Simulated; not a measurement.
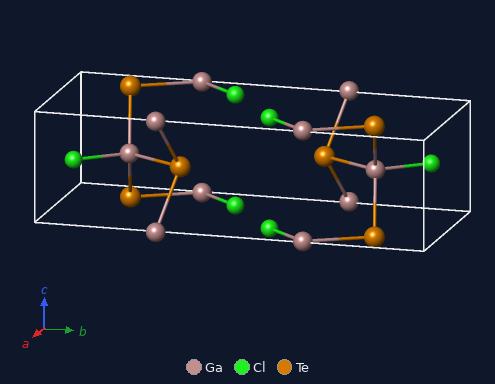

Structure drawing (ball-and-stick), viewed slightly off an axis. The lines enclose the simulation cell; boundary atoms appear with their images.

```xyz
12
Lattice="5.9080 0.0000 0.0000 0.0000 14.6043 0.0000 0.0000 0.0000 4.1210" Properties=species:S:1:pos:R:3 pbc="T T T"
Ga    0.1229    4.5785    0.0000
Ga    5.7851   10.0259    0.0000
Ga    3.0769    2.7237    2.0605
Ga    2.8311   11.8806    2.0605
Cl    1.5573    6.2507    0.0000
Cl    4.3506    8.3537    0.0000
Cl    4.5113    1.0515    2.0605
Cl    1.3966   13.5528    2.0605
Te    1.4475    2.2827    0.0000
Te    4.4605   12.3217    0.0000
Te    4.4014    5.0195    2.0605
Te    1.5065    9.5848    2.0605
```

Theory: DFT, PAW plane waves, PBE. Numerical settings: E_cut = 420 eV, Brillouin-zone sampling on a 5×2×6 mesh, Fermi-Dirac smearing of 0.1 eV, no spin polarisation.

> What charge does Bader's analysis assign to each element?

Ga +0.86 e; Te -0.27 e; Cl -0.59 e.

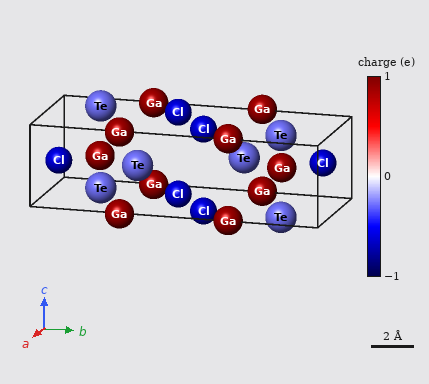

The atoms coloured by those charges.

Shown is a structure as deposited in the Crystallography Open Database, scaled to 102.9 % of the listed volume, as it stood before any relaxation. The program was used for an electronic-structure calculation on it.

The run behind this (12 atoms in its input) needed 3.2 min (wall time) on one thread (processor not recorded). The program was a development build.
